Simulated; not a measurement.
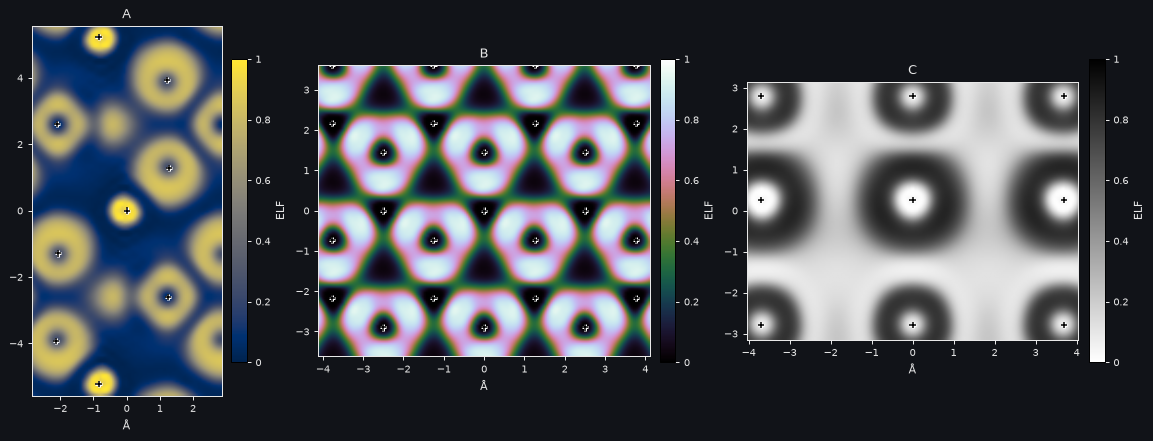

The ELF of 3 systems, each on a plane through atoms (crosses mark nuclei in the plane).

Computed with DFT PBE, scalar-relativistic, plane waves, PAW.

System 1: BN, the (001) plane of the conventional cell. Space group R3m; a structure from a database of computed crystals, not necessarily the ambient phase; PAW files of the earlier set (soft_1).

```
B N
1.0
     2.51158    0.00000    0.00000
    -1.25579    2.17509    0.00000
     0.00000    0.00000   12.68759
B N
3 3
Direct
  0.66667 0.33333 0.33289
  0.33333 0.66667 0.66622
  0.00000 0.00000 0.99956
  0.00000 0.00000 0.33288
  0.66667 0.33333 0.66621
  0.33333 0.66667 0.99954
```

System 2: ZrS, the (100) plane of the conventional cell. Space group I4mm; changed on purpose from its base cell (mode 4 frozen in at -0.181 Å, normal strain along x +0.0700); not relaxed (largest force 0.4 eV/Å); computed pressure about −5 GPa in this cell; PAW files of the earlier set (soft_1).

System 3: LiNbO$_{2}$, the (100) plane of the conventional cell. Space group Cmc2₁; changed on purpose from its base cell (mode 8 frozen in at -0.426 Å, equal normal strain along x, y and z -0.0083); not relaxed (largest force 0.7 eV/Å); computed pressure about 8 GPa in this cell; PAW files of the earlier set (soft_1).

```cif
data_structure
_symmetry_space_group_name_H-M 'P 1'
_symmetry_Int_Tables_number 1
_cell_length_a 2.8960
_cell_length_b 5.0160
_cell_length_c 10.4427
_cell_angle_alpha 90.000
_cell_angle_beta 90.000
_cell_angle_gamma 90.000
_cell_volume 151.69
loop_
_atom_site_label
_atom_site_type_symbol
_atom_site_fract_x
_atom_site_fract_y
_atom_site_fract_z
_atom_site_occupancy
Li1 Li 0.50000 0.58422 0.00000 1
Li2 Li 0.00000 0.08422 0.00000 1
Li3 Li 0.00000 0.91578 0.50000 1
Li4 Li 0.50000 0.41578 0.50000 1
Nb1 Nb 0.00000 0.66667 0.25000 1
Nb2 Nb 0.50000 0.16667 0.25000 1
Nb3 Nb 0.50000 0.83333 0.75000 1
Nb4 Nb 0.00000 0.33333 0.75000 1
O1 O 0.00000 0.67138 0.87622 1
O2 O 0.50000 0.17138 0.87622 1
O3 O 0.50000 0.82862 0.37622 1
O4 O 0.00000 0.32862 0.37622 1
O5 O 0.00000 0.66195 0.62378 1
O6 O 0.50000 0.16195 0.62378 1
O7 O 0.50000 0.83805 0.12378 1
O8 O 0.00000 0.33805 0.12378 1
```

### Match each panel to its system.

Panel A is system 3, LiNbO$_{2}$: the plane holds Li, Nb and O. Li–O (1.81 Å): the ELF peaks at about 0.85 in the valence shell of O, 0.6 Å from its nucleus, and falls to about 0.05 next to Li; a closed-shell, largely ionic contact. Panel B is system 1, BN: the plane holds B and N. B–N (1.45 Å): the ELF peaks at about 0.95 between the atoms (a shared but strongly polarised pair). Panel C is system 2, ZrS: the plane holds Zr and S. Zr–S (2.54 Å): the ELF peaks at about 0.85 in the valence shell of S, 0.8 Å from its nucleus, and is about 0.35 at the midpoint.

Wall times: PBE cell relaxation (2 atoms), 27 s on one thread; PBE single point (2 runs, 2 to 8 atoms), 38 to 57 s each on 1 to 2 threads. They ran on Arm Neoverse N1. Launch command of the longest: `dft run input.yaml --threads 2 --pin off --max-ram 4096MiB --backend cpu --events-out ev --progress --plain --runs-dir out`. The times give a sense of scale, and aren't a controlled comparison. The hosts were shared with other jobs. The program was a development build.
